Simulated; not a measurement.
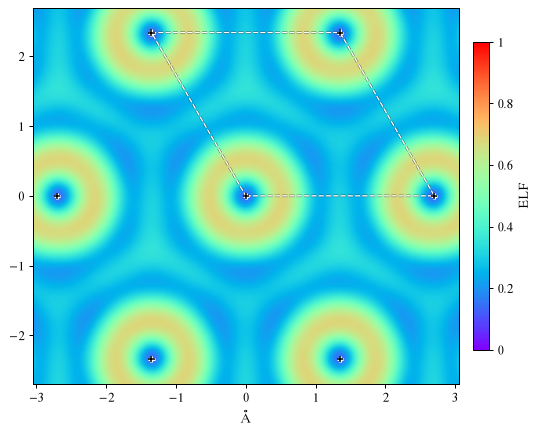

The ELF on a plane through atoms (crosses mark nuclei in the plane).

Computed with an electronic-structure code, DFT r2SCAN, scalar-relativistic, plane waves, PAW.

Candidates:
A. LiRu12 (slab), a = 5.40 Å, b = 5.40 Å, c = 23.27 Å, α = 90.00°, β = 90.00°, γ = 120.00°. Computed without spin polarisation.
B. SiO2, a = 4.71 Å, b = 8.06 Å, c = 8.59 Å, α = 90.00°, β = 90.00°, γ = 90.00°. Space group Pccn; a cell that goes back to a database of computed crystals (as listed there, or changed since), not necessarily the ambient phase.
C. Ru, a = 2.70 Å, b = 2.70 Å, c = 4.27 Å, α = 90.00°, β = 90.00°, γ = 120.00°. Space group P6₃/mmc; computed without spin polarisation.

> Which system is this?

Candidate C: Ru on the (001) plane of the conventional cell, which holds Ru. Ru–Ru (2.70 Å): the ELF is about 0.30 at the midpoint.

Cost: 3 timed runs behind this (inputs of 2 to 24 atoms) took 42 s to 3.5 min of wall time each, on 1 to 4 threads of various AMD EPYC and Intel Xeon processors. The hosts were shared, so the times are rough. The program was a development build.
